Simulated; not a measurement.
Geometry relaxation of W$_{16}$HS$_{32}$ (charge −1) (part 1 of 3)

The run: geometry relaxation of W$_{16}$HS$_{32}$ (defect cell, 49 atoms in the cell, total charge −1). Method and program: DFT PBE, scalar-relativistic, plane waves, PAW, no spin polarisation.

The structure derives from a Materials Project entry. It belongs to a series of runs on one base structure; here: H interstitial, charge -1, atoms relaxed at the host's cell.

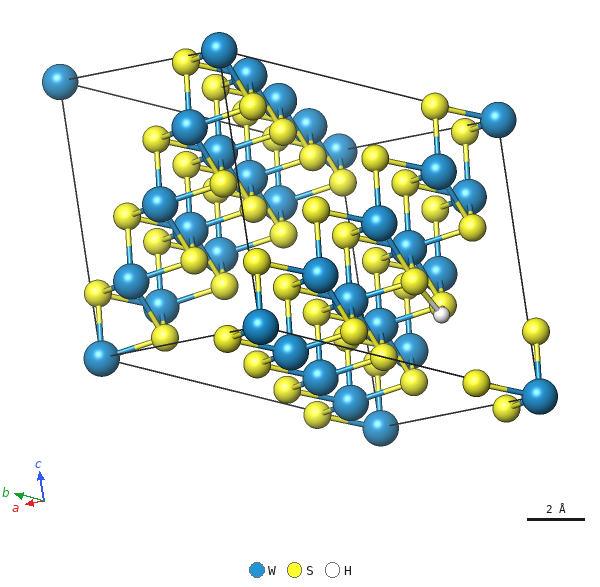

Fig. 1: The input geometry (ball-and-stick view of the cell of the calculation, seen at an oblique angle).

Input file:
```yaml
crystal:
  lattice:
    - [0.0, 7.3617871071, -7.4744493696]
    - [6.375494652, -3.6808935536, -7.4744493696]
    - [-6.375494652, -3.6808935536, -7.4744493696]
  atoms:
    - { symbol: W, position: [0.9988550195, 0.2491390187, 0.7475709474] }
    - { symbol: W, position: [0.2491390187, 0.9988550195, 0.7475709474] }
    - { symbol: W, position: [0.498670075, 0.7487788972, 0.7474649448] }
    - { symbol: W, position: [0.9991872777, 0.4989706511, 0.4976916539] }
    - { symbol: W, position: [0.7487788972, 0.498670075, 0.7474649448] }
    - { symbol: W, position: [0.249369099, 0.249369099, 0.4994071216] }
    - { symbol: W, position: [0.4989706511, 0.9991872777, 0.4976916539] }
    - { symbol: W, position: [0.9984319738, 0.7478364717, 0.2477005585] }
    - { symbol: W, position: [0.7483911927, 0.7483911927, 0.4972294812] }
    - { symbol: W, position: [0.2487632659, 0.497828926, 0.247081085] }
    - { symbol: W, position: [0.497828926, 0.2487632659, 0.247081085] }
    - { symbol: W, position: [0.9984714139, 0.9984714139, 0.9976657413] }
    - { symbol: W, position: [0.7478364717, 0.9984319738, 0.2477005585] }
    - { symbol: W, position: [0.248685967, 0.7483524922, 0.9975445185] }
    - { symbol: W, position: [0.4990889247, 0.4990889247, 0.9971885528] }
    - { symbol: W, position: [0.7483524922, 0.248685967, 0.9975445185] }
    - { symbol: S, position: [0.5941132189, 0.8456511809, 0.3441645433] }
    - { symbol: S, position: [0.8456511809, 0.5941132189, 0.3441645433] }
    - { symbol: S, position: [0.1012218471, 0.3379154129, 0.3400795149] }
    - { symbol: S, position: [0.5950454003, 0.0950613709, 0.0937485329] }
    - { symbol: S, position: [0.3379154129, 0.1012218471, 0.3400795149] }
    - { symbol: S, position: [0.8449738317, 0.8449738317, 0.0942378582] }
    - { symbol: S, position: [0.0950613709, 0.5950454003, 0.0937485329] }
    - { symbol: S, position: [0.5953529499, 0.3453972977, 0.8438387831] }
    - { symbol: S, position: [0.3455491866, 0.3455491866, 0.0930359763] }
    - { symbol: S, position: [0.8454207162, 0.0955326613, 0.8439814747] }
    - { symbol: S, position: [0.0955326613, 0.8454207162, 0.8439814747] }
    - { symbol: S, position: [0.5951258387, 0.5951258387, 0.5942096817] }
    - { symbol: S, position: [0.3453972977, 0.5953529499, 0.8438387831] }
    - { symbol: S, position: [0.8458832925, 0.3453587886, 0.5937232328] }
    - { symbol: S, position: [0.0956358939, 0.0956358939, 0.5948850722] }
    - { symbol: S, position: [0.3453587886, 0.8458832925, 0.5937232328] }
    - { symbol: S, position: [0.7351639615, 0.9850518788, 0.48442258] }
    - { symbol: S, position: [0.9850518788, 0.7351639615, 0.48442258] }
    - { symbol: S, position: [0.2355601645, 0.485988545, 0.48391727] }
    - { symbol: S, position: [0.7350650921, 0.2350996403, 0.234236856] }
    - { symbol: S, position: [0.485988545, 0.2355601645, 0.48391727] }
    - { symbol: S, position: [0.9847917524, 0.9847917524, 0.2344718321] }
    - { symbol: S, position: [0.2350996403, 0.7350650921, 0.234236856] }
    - { symbol: S, position: [0.7356683849, 0.48541308, 0.9841781849] }
    - { symbol: S, position: [0.4853559781, 0.4853559781, 0.2341667726] }
    - { symbol: S, position: [0.9850570073, 0.2351990597, 0.984663828] }
    - { symbol: S, position: [0.2351990597, 0.9850570073, 0.984663828] }
    - { symbol: S, position: [0.7354060283, 0.7354060283, 0.733845942] }
    - { symbol: S, position: [0.48541308, 0.7356683849, 0.9841781849] }
    - { symbol: S, position: [0.9855260447, 0.4860108484, 0.7340878807] }
    - { symbol: S, position: [0.2353280656, 0.2353280656, 0.736574394] }
    - { symbol: S, position: [0.4860108484, 0.9855260447, 0.7340878807] }
    - { symbol: H, position: [0.1971174143, 0.1971174143, 0.2655637948] }
  host:
    lattice:
      - [1.593873663, 0.9202233884, 7.4744493696]
      - [-1.593873663, 0.9202233884, 7.4744493696]
      - [0.0, -1.8404467768, 7.4744493696]
    atoms:
      - { symbol: W, position: [0.0006774491, 0.0006774491, 0.0006774491] }
      - { symbol: S, position: [0.4040742703, 0.4040742703, 0.4040742703] }
      - { symbol: S, position: [0.2639482806, 0.2639482806, 0.2639482806] }
total_charge: -1
basis:
  ecutwfc: 420
  xc_grid: 2
kpoints:
  mp_grid: { grid: [2, 2, 2], shift: [0.5, 0.5, 0.5] }
hamiltonian:
  xc: pbe
scf:
  occupations: { method: gaussian, width: 0.01 }
output:
  forces: true
  stress: false
  eigenvalues: true
  charged_corrections:
    defect_position: [0.1640625, 0.1640625, 0.171875]
    epsilon: [[11.5894, 0.0, 0.0], [0.0, 11.5894, 0.0], [0.0, 0.0, 3.2073]]
  write_density: true
  write_potential: true
  elf: true
  volumetric_format: npy
relax:
  adjacent_minimum: "off"
  f_tol: 0.025
  max_steps: 45
```

Run as:
```bash
dft run input.yaml --threads 4 --pin off --max-ram 10240MiB --backend cpu --events-out ev --progress --plain --runs-dir out
```

What the program printed:
```
Engine: dft, x86_64-unknown-linux-gnu
Pseudopotentials: kind: paw
Pseudopotential: W, paw, valence charge 14, recommended cutoff 420 eV (normal), W.paw
Pseudopotential: S, paw, valence charge 6, recommended cutoff 420 eV (normal), S.paw
Pseudopotential: H, paw, valence charge 1, recommended cutoff 420 eV (normal), H.paw
Functional definition: PBE
  parameter kappa = 0.804
  parameter beta = 0.06672455060314922
  exchange = pbe_x(kappa = kappa, mu = beta*pi^2/3)
  correlation = pbe_c(beta = beta)
Crystal: 49 atoms, lattice volume = 1052.441 Å³
Basis set: ecut = 420 eV, 20557 PW (Γ), exchange–correlation on 144×144×144 points (8 copies of the dense FFT grid, shifted against one another)
Bands: 258, of which v1, the nominal top of the filled ones, is band 209 counted from 1 (208 counted from 0)
Symmetry: 2 space group operations
Space group: Cm (ITA 8), of the structure as read, at distance tolerance 1.0e-4 Å
k-points: 3 of 8 (time reversal used)
Non-local potential: W, projectors of the file, l = 0: 3, l = 1: 2, l = 2: 2, l = 3: 1
Non-local potential: S, projectors of the file, l = 0: 2, l = 1: 2, l = 2: 2
Non-local potential: H, projectors of the file, l = 0: 2, l = 1: 1
PAW form: soft (Blöchl's): semilocal exchange-correlation on the pseudo side does not see the compensation charge
PAW one-centre angular grid: W, 590 points (default); XC on 64 Gauss nodes
PAW one-centre angular grid: S, 110 points (default); XC on 64 Gauss nodes
PAW one-centre angular grid: H, 110 points (default); XC on 64 Gauss nodes
Initial density: superposition of atomic densities (neutral atoms scaled as one to the charged cell's electrons: chi_scale 0, normalization atom), corrected by the library's trained network
Initial wavefunctions: pseudopotential atomic-orbital guess
Functional: x = pbe(κ = 0.804, μ = 0.2195149727645171), c = pbe(β = 0.06672455060314922)
SCF iter   1: F=—  HF=-195067.974281 eV  |F-HF|=—  |Δ(HF+E_count)|=         —  Δρ=9.69e-3  dr2=2.42e0  ethr=1.77e-3  ⟨swp⟩=7.0  Hψ=3136  notcnv=0  defer=55
preconditioner: auto → Resta (q_TF=auto, 2.339 Å⁻¹)  ε∞=6.5  [insulator: Δε(μ)=1.152 eV  Ē_g=8.338 eV  σ=0.010 eV  W_gap=1.00  n_scr=226 (ndim 8)  ℏωp=19.5 eV  f_vac=0.187  D(μ)=0.00/eV (n_scr^D=0)  ε∞_Penn≈6.5]
SCF iter   2: F=—  HF=-195067.640751 eV  |F-HF|=—  |Δ(HF+E_count)|=   3.34e-1  Δρ=4.27e-3  dr2=2.38e-1  ethr=5.78e-4  ⟨swp⟩=2.0  Hψ=1187  notcnv=0  defer=121
SCF iter   3: F=—  HF=-195067.623904 eV  |F-HF|=—  |Δ(HF+E_count)|=   1.68e-2  Δρ=2.00e-3  dr2=6.18e-2  ethr=5.69e-5  ⟨swp⟩=3.0  Hψ=1025  notcnv=0  defer=121
SCF iter   4: F=—  HF=-195067.626491 eV  |F-HF|=—  |Δ(HF+E_count)|=   2.59e-3  Δρ=9.00e-4  dr2=1.75e-2  ethr=1.48e-5  ⟨swp⟩=3.7  Hψ=1074  notcnv=0  defer=121
SCF iter   5: F=—  HF=-195067.626173 eV  |F-HF|=—  |Δ(HF+E_count)|=   3.18e-4  Δρ=4.08e-4  dr2=2.93e-3  ethr=4.18e-6  ⟨swp⟩=2.7  Hψ=1004  notcnv=0  defer=119
SCF iter   6: F=—  HF=-195067.629612 eV  |F-HF|=—  |Δ(HF+E_count)|=   3.44e-3  Δρ=1.36e-4  dr2=5.50e-4  ethr=7.02e-7  ⟨swp⟩=2.0  Hψ=1091  notcnv=0  defer=119
SCF iter   7: F=—  HF=-195067.629783 eV  |F-HF|=—  |Δ(HF+E_count)|=   1.71e-4  Δρ=1.00e-4  dr2=3.36e-4  ethr=1.32e-7  ⟨swp⟩=2.0  Hψ=1081  notcnv=0  defer=119
SCF iter   8: F=—  HF=-195067.629790 eV  |F-HF|=—  |Δ(HF+E_count)|=   7.20e-6  Δρ=4.20e-5  dr2=3.78e-5  ethr=8.03e-8  ⟨swp⟩=2.0  Hψ=990  notcnv=0  defer=119
SCF iter   9: F=-195067.629810 eV  HF=-195067.629808 eV  |F-HF|=1.97e-6  |Δ(HF+E_count)|=   1.84e-5  Δρ=1.29e-5  dr2=3.75e-6  ethr=3.74e-9  ⟨swp⟩=22.3  Hψ=7695  notcnv=0
SCF 1 converged in 9 iterations: F = -195067.629810 eV  dr2 = 3.75e-6
  greatest PAW one-centre occupation: 1.000 electrons in one spin orbital (limit 2), on the W atom at site 1 (counted from 0), in its partial waves of l = 0
relax step   1: F+E_penalty+E_count = -195067.62981024 eV  Δ(F+E_penalty+E_count) = +0.000e0 eV  max|allowed force component| = 5.129e-1 eV/Å  Δτ_max = 0.0000 Å  (9 SCF iters, dr2 threshold 1.56e-5 eV, accepted)
Initial density: handed on by an earlier stage of this run
Initial wavefunctions: those handed on with the density
iter 1 solved again at ethr=2.00e-5 eV; its pass at ethr=3.10e-3 eV (dr2=8.36e-2 eV) is discarded
SCF iter   1: F=—  HF=-195067.674121 eV  |F-HF|=—  |Δ(HF+E_count)|=         —  Δρ=3.12e-3  dr2=8.36e-2  ethr=2.00e-5  ⟨swp⟩=2.0  Hψ=2714  notcnv=0  defer=126
preconditioner: auto → Resta (q_TF=auto, 2.339 Å⁻¹)  ε∞=6.5  [insulator: Δε(μ)=0.931 eV  Ē_g=8.283 eV  σ=0.010 eV  W_gap=1.00  n_scr=226 (ndim 8)  ℏωp=19.5 eV  f_vac=0.182  D(μ)=0.00/eV (n_scr^D=0)  ε∞_Penn≈6.5]
SCF iter   2: F=—  HF=-195067.662136 eV  |F-HF|=—  |Δ(HF+E_count)|=   1.20e-2  Δρ=1.73e-3  dr2=2.08e-2  ethr=2.00e-5  ⟨swp⟩=2.7  Hψ=1013  notcnv=0  defer=126
SCF iter   3: F=—  HF=-195067.660705 eV  |F-HF|=—  |Δ(HF+E_count)|=   1.43e-3  Δρ=7.91e-4  dr2=1.90e-2  ethr=4.98e-6  ⟨swp⟩=3.3  Hψ=1105  notcnv=0  defer=126
SCF iter   4: F=—  HF=-195067.658589 eV  |F-HF|=—  |Δ(HF+E_count)|=   2.12e-3  Δρ=1.53e-4  dr2=3.19e-4  ethr=4.54e-6  ⟨swp⟩=3.0  Hψ=999  notcnv=0  defer=126
SCF iter   5: F=—  HF=-195067.661814 eV  |F-HF|=—  |Δ(HF+E_count)|=   3.23e-3  Δρ=7.03e-5  dr2=1.10e-4  ethr=7.63e-8  ⟨swp⟩=3.0  Hψ=1181  notcnv=0  defer=126
SCF iter   6: F=—  HF=-195067.661821 eV  |F-HF|=—  |Δ(HF+E_count)|=   6.75e-6  Δρ=3.49e-5  dr2=3.27e-5  ethr=2.63e-8  ⟨swp⟩=2.0  Hψ=987  notcnv=0  defer=126
SCF iter   7: F=-195067.661827 eV  HF=-195067.661825 eV  |F-HF|=1.91e-6  |Δ(HF+E_count)|=   4.20e-6  Δρ=1.23e-5  dr2=4.03e-6  ethr=3.93e-9  ⟨swp⟩=21.0  Hψ=7430  notcnv=0
SCF 2 converged in 7 iterations: F = -195067.661827 eV  dr2 = 4.03e-6
relax step   2: F+E_penalty+E_count = -195067.66182714 eV  Δ(F+E_penalty+E_count) = -3.202e-2 eV  max|allowed force component| = 4.641e-1 eV/Å  Δτ_max = 0.1948 Å  (7 SCF iters, dr2 threshold 1.64e-5 eV, accepted)
SCF iter   1: F=—  HF=-195067.710021 eV  |F-HF|=—  |Δ(HF+E_count)|=         —  Δρ=1.46e-3  dr2=2.19e-2  ethr=3.43e-5  ⟨swp⟩=3.0  Hψ=1500  notcnv=0  defer=124
preconditioner: auto → Resta (q_TF=auto, 2.339 Å⁻¹)  ε∞=6.5  [insulator: Δε(μ)=0.919 eV  Ē_g=8.284 eV  σ=0.010 eV  W_gap=1.00  n_scr=226 (ndim 8)  ℏωp=19.5 eV  f_vac=0.183  D(μ)=0.00/eV (n_scr^D=0)  ε∞_Penn≈6.5]
SCF iter   2: F=—  HF=-195067.706798 eV  |F-HF|=—  |Δ(HF+E_count)|=   3.22e-3  Δρ=7.98e-4  dr2=4.54e-3  ethr=5.23e-6  ⟨swp⟩=2.0  Hψ=1245  notcnv=0  defer=124
SCF iter   3: F=—  HF=-195067.709668 eV  |F-HF|=—  |Δ(HF+E_count)|=   2.87e-3  Δρ=3.49e-4  dr2=2.21e-3  ethr=1.09e-6  ⟨swp⟩=2.0  Hψ=1015  notcnv=0  defer=124
SCF iter   4: F=—  HF=-195067.709463 eV  |F-HF|=—  |Δ(HF+E_count)|=   2.05e-4  Δρ=7.35e-5  dr2=7.33e-5  ethr=5.30e-7  ⟨swp⟩=2.0  Hψ=975  notcnv=0  defer=124
SCF iter   5: F=—  HF=-195067.709469 eV  |F-HF|=—  |Δ(HF+E_count)|=   5.66e-6  Δρ=2.63e-5  dr2=1.49e-5  ethr=3.22e-9  ⟨swp⟩=19.0  Hψ=8775  notcnv=0
SCF iter   6: F=-195067.709463 eV  HF=-195067.709472 eV  |F-HF|=8.70e-6  |Δ(HF+E_count)|=   2.81e-6  Δρ=1.98e-5  dr2=1.23e-5  ethr=3.22e-9  ⟨swp⟩=13.7  Hψ=6772  notcnv=0
SCF 3 converged in 6 iterations: F = -195067.709463 eV  dr2 = 1.23e-5
  Residual-converged pass: ⟨swp⟩=1.0  Hψ=786  notcnv=0  max |occ|·‖R‖ = 6.9e-9 eV (tolerance 1.0e-8 eV)  dr2=1.23e-5  dr2_onsite=2.64e-7  max |Δocc| = 0.0e0
relax step   3: F+E_penalty+E_count = -195067.70946283 eV  Δ(F+E_penalty+E_count) = -4.764e-2 eV  max|allowed force component| = 1.468e-1 eV/Å  Δτ_max = 0.0540 Å  (6 SCF iters, dr2 threshold 1.35e-5 eV, accepted)
SCF iter   1: F=—  HF=-195067.709751 eV  |F-HF|=—  |Δ(HF+E_count)|=         —  Δρ=5.13e-4  dr2=2.81e-3  ethr=6.53e-6  ⟨swp⟩=3.0  Hψ=1744  notcnv=0  defer=119
preconditioner: auto → Resta (q_TF=auto, 2.339 Å⁻¹)  ε∞=6.5  [insulator: Δε(μ)=0.918 eV  Ē_g=8.283 eV  σ=0.010 eV  W_gap=1.00  n_scr=226 (ndim 8)  ℏωp=19.5 eV  f_vac=0.182  D(μ)=0.00/eV (n_scr^D=0)  ε∞_Penn≈6.5]
SCF iter   2: F=—  HF=-195067.709344 eV  |F-HF|=—  |Δ(HF+E_count)|=   4.07e-4  Δρ=2.75e-4  dr2=7.65e-4  ethr=6.71e-7  ⟨swp⟩=2.0  Hψ=894  notcnv=0  defer=119
SCF iter   3: F=—  HF=-195067.712619 eV  |F-HF|=—  |Δ(HF+E_count)|=   3.27e-3  Δρ=1.28e-4  dr2=5.35e-4  ethr=1.83e-7  ⟨swp⟩=2.0  Hψ=1111  notcnv=0  defer=119
SCF iter   4: F=—  HF=-195067.712560 eV  |F-HF|=—  |Δ(HF+E_count)|=   5.90e-5  Δρ=3.69e-5  dr2=3.09e-5  ethr=1.28e-7  ⟨swp⟩=2.0  Hψ=947  notcnv=0  defer=119
SCF iter   5: F=—  HF=-195067.712562 eV  |F-HF|=—  |Δ(HF+E_count)|=   1.64e-6  Δρ=1.87e-5  dr2=9.10e-6  ethr=7.39e-9  ⟨swp⟩=2.0  Hψ=995  notcnv=0  defer=119
SCF iter   6: F=—  HF=-195067.712563 eV  |F-HF|=—  |Δ(HF+E_count)|=   1.68e-6  Δρ=1.28e-5  dr2=4.99e-6  ethr=2.18e-9  ⟨swp⟩=2.0  Hψ=1013  notcnv=0  defer=119
SCF iter   7: F=-195067.712563 eV  HF=-195067.712563 eV  |F-HF|=3.12e-8  |Δ(HF+E_count)|=   1.68e-7  Δρ=4.52e-6  dr2=5.33e-7  ethr=5.16e-10  ⟨swp⟩=15.0  Hψ=6980  notcnv=0
SCF 4 converged in 7 iterations: F = -195067.712563 eV  dr2 = 5.33e-7
relax step   4: F+E_penalty+E_count = -195067.71256340 eV  Δ(F+E_penalty+E_count) = -3.101e-3 eV  max|allowed force component| = 4.200e-2 eV/Å  Δτ_max = 0.0323 Å  (7 SCF iters, dr2 threshold 2.16e-6 eV, accepted)
SCF iter   1: F=—  HF=-195067.710778 eV  |F-HF|=—  |Δ(HF+E_count)|=         —  Δρ=3.28e-4  dr2=1.17e-3  ethr=4.32e-6  ⟨swp⟩=3.0  Hψ=1599  notcnv=0  defer=124
preconditioner: auto → Resta (q_TF=auto, 2.339 Å⁻¹)  ε∞=6.5  [insulator: Δε(μ)=0.919 eV  Ē_g=8.283 eV  σ=0.010 eV  W_gap=1.00  n_scr=226 (ndim 8)  ℏωp=19.5 eV  f_vac=0.182  D(μ)=0.00/eV (n_scr^D=0)  ε∞_Penn≈6.5]
SCF iter   2: F=—  HF=-195067.710614 eV  |F-HF|=—  |Δ(HF+E_count)|=   1.64e-4  Δρ=1.82e-4  dr2=3.01e-4  ethr=2.80e-7  ⟨swp⟩=2.0  Hψ=1230  notcnv=0  defer=124
SCF iter   3: F=—  HF=-195067.710584 eV  |F-HF|=—  |Δ(HF+E_count)|=   3.00e-5  Δρ=9.01e-5  dr2=2.37e-4  ethr=7.21e-8  ⟨swp⟩=2.0  Hψ=1067  notcnv=0  defer=124
SCF iter   4: F=—  HF=-195067.710565 eV  |F-HF|=—  |Δ(HF+E_count)|=   1.88e-5  Δρ=1.92e-5  dr2=7.34e-6  ethr=5.66e-8  ⟨swp⟩=2.0  Hψ=989  notcnv=0  defer=124
SCF iter   5: F=—  HF=-195067.713927 eV  |F-HF|=—  |Δ(HF+E_count)|=   3.36e-3  Δρ=9.29e-6  dr2=1.84e-6  ethr=1.76e-9  ⟨swp⟩=3.0  Hψ=1011  notcnv=0  defer=124
SCF iter   6: F=—  HF=-195067.713928 eV  |F-HF|=—  |Δ(HF+E_count)|=   1.76e-7  Δρ=5.16e-6  dr2=6.14e-7  ethr=4.40e-10  ⟨swp⟩=2.0  Hψ=1014  notcnv=0  defer=124
SCF iter   7: F=—  HF=-195067.713928 eV  |F-HF|=—  |Δ(HF+E_count)|=   1.10e-7  Δρ=2.05e-6  dr2=1.04e-7  ethr=1.47e-10  ⟨swp⟩=2.0  Hψ=989  notcnv=0  defer=124
SCF iter   8: F=-195067.713928 eV  HF=-195067.713928 eV  |F-HF|=2.88e-9  |Δ(HF+E_count)|=   3.78e-8  Δρ=9.97e-7  dr2=2.91e-8  ethr=2.39e-11  ⟨swp⟩=15.0  Hψ=5963  notcnv=0
SCF 5 converged in 8 iterations: F = -195067.713928 eV  dr2 = 2.91e-8
relax step   5: F+E_penalty+E_count = -195067.71392770 eV  Δ(F+E_penalty+E_count) = -1.364e-3 eV  max|allowed force component| = 2.351e-2 eV/Å  Δτ_max = 0.0293 Å  (8 SCF iters, accepted)
```

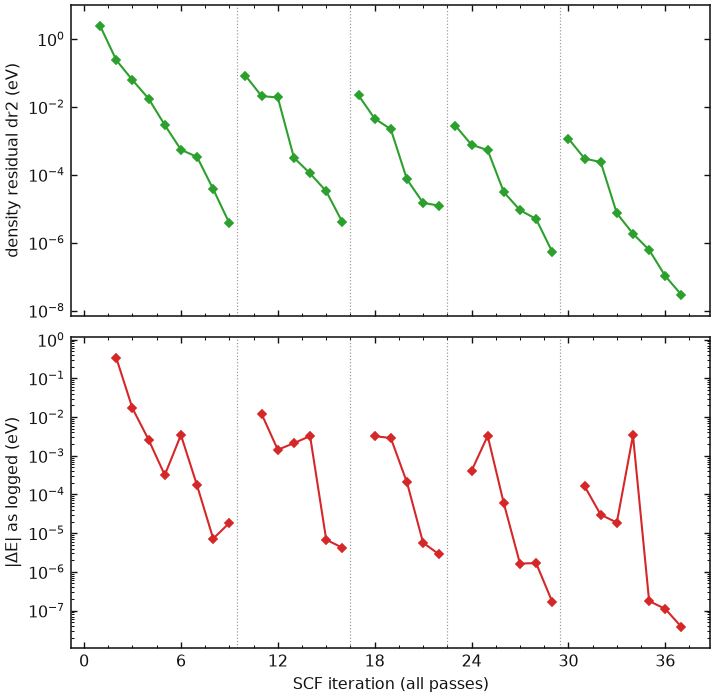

Fig. 2: Convergence of the self-consistent field: density residual dr2 and size of the energy change against the SCF iteration. The dotted lines part the SCF passes of the relaxation: geometry steps, rejected trials and re-solves on a re-selected basis. The 5 passes take 6 to 9 iterations each, 37 in all.

Timing: the PBE relaxation behind this (49 atoms in its input) took 3.5 min on 4 threads of Intel Xeon at 2.7 GHz, with a peak memory of 3.7 GiB. The machine was shared, and the program was a development build.
